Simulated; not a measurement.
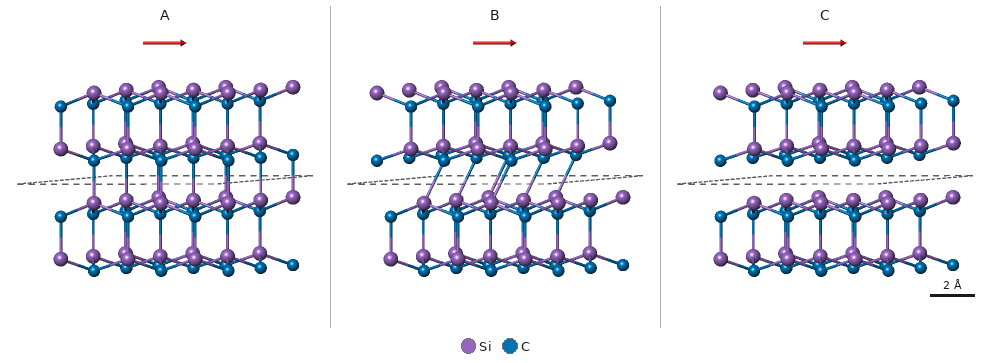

Solid SiC (P6_3mc): the crystal above a cut along the (0 0 1) plane of the conventional cell (between a plane of Si below and one of C above, 1.94 Å apart) is slid rigidly by fractions of an in-plane lattice vector 3.08 Å long (a generalised stacking fault). One cut stands in each cell, which starts 10.1 Å high; nothing is relaxed, and the dashed outline marks the cut, the arrow on top the direction of slip. Style: ball-and-stick. Shown: the layers on both sides of the cut, from the side, nearly along the cut plane.

All numbers below come from DFT LDA, scalar-relativistic, plane waves, PAW. (plane-wave cutoff 420 eV; k-point mesh 10 × 10 × 3; occupations gaussian; smearing width 0.05 eV; no spin polarisation). Energies (free energies at the smearing named) are counted from the cell as listed in its source, which wasn't relaxed.

### Rank the frames from lowest to highest energy.

Lowest first: A (the slip 0.00, 0 mJ/m²), B (the slip 0.30, 2264 mJ/m²), C (the slip 0.50, 3983 mJ/m²). Over the whole scan: the curve starts and ends at zero, since a full lattice vector restores the crystal. Its highest computed point is 3983 mJ/m² at slip 0.50, which the unstable stacking-fault energy of this rigid path equals or slightly exceeds. No local minimum shows among the points, so there is no metastable fault on this line. The path is symmetric about half-way. Relaxation across the fault would lower the values.

Time and hardware: 6 of the runs behind this (LDA single point; inputs of 8 atoms) took 3.2 to 18 s of wall time each (median 15 s), on 2 threads of Intel Xeon Platinum 8488C (Sapphire Rapids). Launch command: `dft run input.yaml --threads 2 --pin off --max-ram 5120MiB --backend cpu --events-out ev --progress --plain --runs-dir out`. The hosts were shared with other jobs. The program was a development build.
